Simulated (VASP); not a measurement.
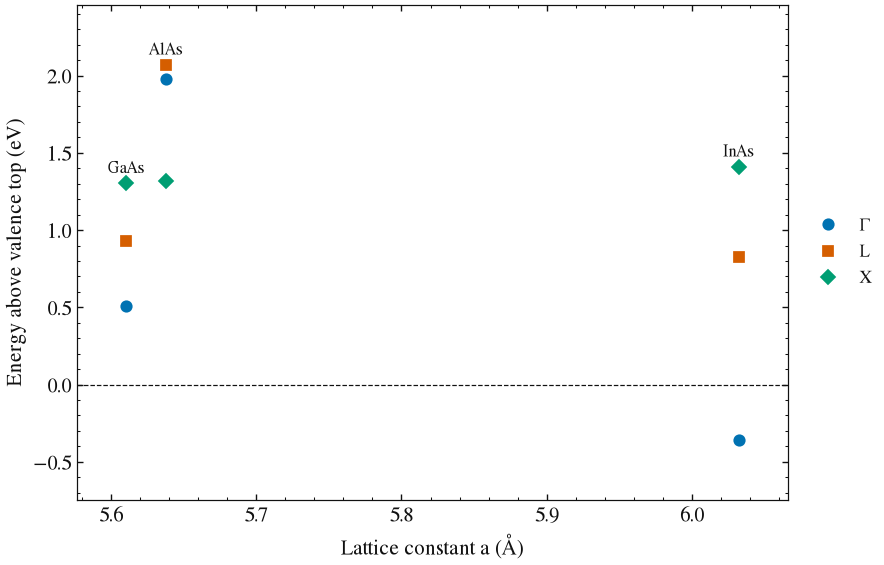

Lowest conduction level at each named k point, counted from the valence-band top at Γ, for three zincblende crystals against the lattice constant, each in the cell that this method relaxed. A negative value at Γ means that the s-like level, then filled, lies under the p-like triplet: the bands are inverted and there is no gap. All by VASP with LDA, without spin-orbit coupling, no moments; potentials: VASP PAW LDA potentials, release 64 (Ga_d, As) (GaAs); VASP PAW LDA potentials, release 64 (Al, As) (AlAs); VASP PAW LDA potentials, release 64 (In_d, As) (InAs).

> How does the value at Γ change from Al to In?

AlAs 1.98, GaAs 0.51 and InAs −0.36 eV: it falls at each step to the heavier element.

```
compound  a (Å)    k mesh  Γ (eV)  L (eV)  X (eV)
    GaAs  5.610  12×12×12    0.51    0.93    1.30
    AlAs  5.638  10×10×10    1.98    2.07    1.32
    InAs  6.032  12×12×12   −0.36    0.82    1.41
```

The cell was derived from a database entry in an earlier step, so it needn't be the measured one. Spin-orbit coupling is left out, which matters for In and As. LDA, GGA and most meta-GGA functionals understate gaps. Measured InAs has a positive gap at its own volume; this functional understates it.

Cost: 3 timed runs behind this (LDA cell relaxation; inputs of 2 atoms) needed 14 to 94 s of wall time each, on one MPI rank of various AMD EPYC and Intel Xeon processors. Launch command: `mpirun -np 1 vasp_std > vasp.out`. The hosts were shared with other jobs.
